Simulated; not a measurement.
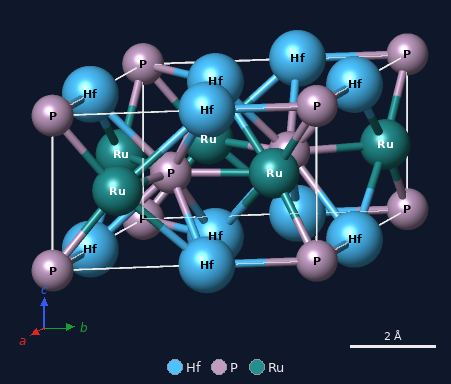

A ball-and-stick rendering, viewed slightly off an axis. One conventional unit cell is framed, with atoms on its boundary repeated. Cell: a = 6.37 Å, b = 6.37 Å, c = 3.75 Å, α = 90.00°, β = 90.00°, γ = 120.00°.

The structure comes from a structure listed in the Materials Project. Earlier steps of the study, as a rule a relaxation of our own, may have changed the cell and positions, so they can lie some per cent off the listed ones. A calculation with the program used it as input.

**What structure is drawn here?**

The compound is HfPRu. The structure has P-62m (No. 189) symmetry and a primitive hexagonal lattice. One cell contains 3 Hf, 3 P, 3 Ru, 9 atoms in all.

Setup: DFT PBEsol, scalar-relativistic, plane waves, PAW; 420 eV cutoff, a 6×6×10 mesh of k-points, Gaussian smearing of 0.1 eV, no spin polarisation.

**What is the band gap, if any?**

No gap: in this calculation bands cross the Fermi level.

**What charge does Bader's analysis assign to each element?**

Hf +1.56 e; P -1.24 to -0.66 e; Ru -0.52 e.

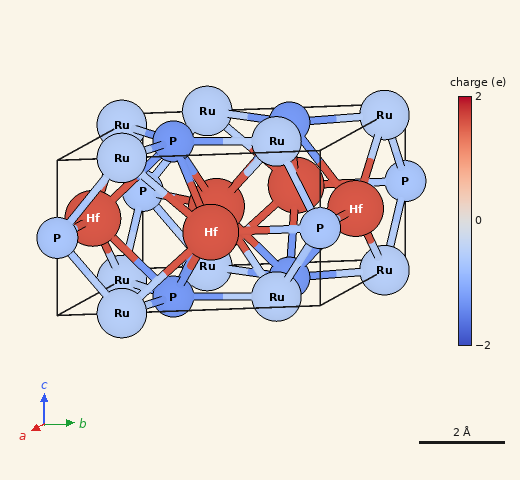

The atoms coloured by those charges. The run's cell of 9 atoms is drawn, so axes and origin can differ from the first picture.

**Is this the optimised geometry for these settings?**

Yes. All forces vanish to within 0.01 eV/Å. The pressure is 0.0 GPa, close to zero.

A run of the PBEsol single point behind this (9 atoms in its input) needed 2.9 min (wall time) on 2 threads of Arm Neoverse V2, with a peak memory of 1.1 GiB. Launch command: `dft run input.yaml --threads 2 --pin off --max-ram 5120MiB --backend cpu --events-out ev --progress --plain --runs-dir out`. The host was shared with other jobs. The program was a development build.
